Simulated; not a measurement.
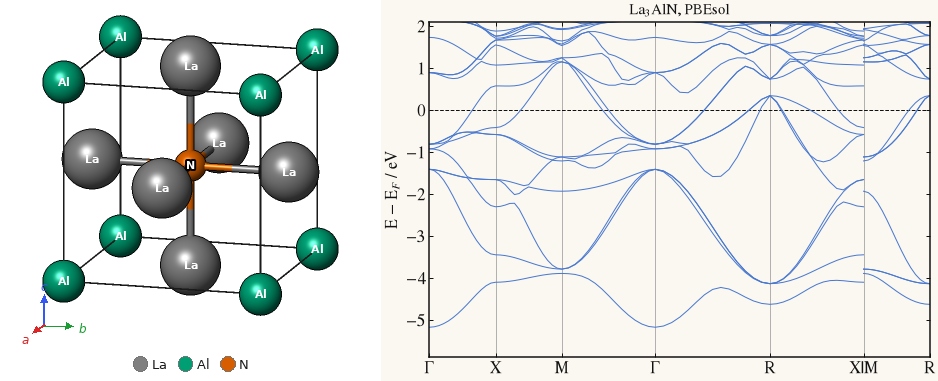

Write a caption that states what the plot shows.

Band structure of cubic antiperovskite-type La₃AlN, space group Pm-3m, 5 atoms in the cell (cubic a = 5.098 Å), beside the structure. Method: PBEsol, built-in PAW, no spin polarisation, no spin-orbit coupling, 5×5×5 k mesh, 420 eV cutoff, Fermi-Dirac smearing of 0.05 eV. Energies are counted from the Fermi level.

A metal: 5 bands cross the Fermi level along this path. Bands cross the Fermi level on every line of the path. At Γ the nearest levels lie 0.81 eV below and 0.90 eV above the Fermi level.

The PAW data sets were made with another functional. The k mesh is thin for a metal, so its Fermi level is uncertain. The cell comes from a database of computed structures, and whether it is the stable form of this composition wasn't checked.

Run time: the PBEsol band structure behind this (5 atoms in its input) took 11 s of wall time on 2 threads of Arm Neoverse V2, with a peak memory of 0.47 GiB. The host was shared, so the time is rough. The program was a development build.
